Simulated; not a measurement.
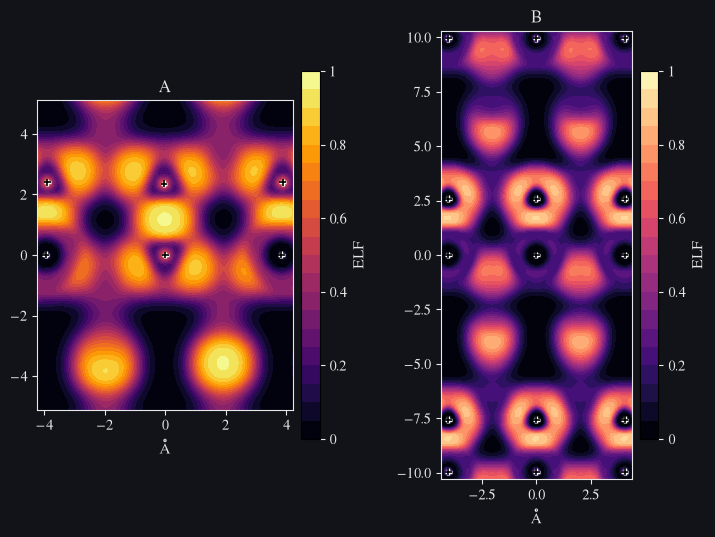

The electron localisation function of 2 systems, each on a plane through atoms (crosses mark nuclei in the plane).

Level of theory: DFT r2SCAN, scalar-relativistic, plane waves, PAW.

System 1: InGaP2, the (010) plane of the conventional cell. Space group R3m; a cell that goes back to a database of computed crystals (as listed there, or changed since), not necessarily the ambient phase.

System 2: Si17Ge7, the (010) plane of the conventional cell. Space group P1; a generated structure, not necessarily the stable one.

Match each panel to its system.

Answer. Panel A is system 2, Si17Ge7: the plane holds Si and Ge. Si–Si (2.36 Å): the ELF peaks at about 0.95 between the atoms, as expected for a covalent bond. Panel B is system 1, InGaP2: the plane holds In, Ga and P. Ga–P (2.38 Å): the ELF peaks at about 0.90 between the atoms (localised, covalent bonding).

Timing: of two timed runs behind this (r2SCAN single point; inputs of 4 to 24 atoms), the shorter took 91 s of wall time and the longer 2.2 min, on 1 to 4 threads of Intel Xeon Platinum 8488C (Sapphire Rapids) or virtual AMD Turin (Zen 5). The hosts were shared, so the times are rough. The program was a development build.
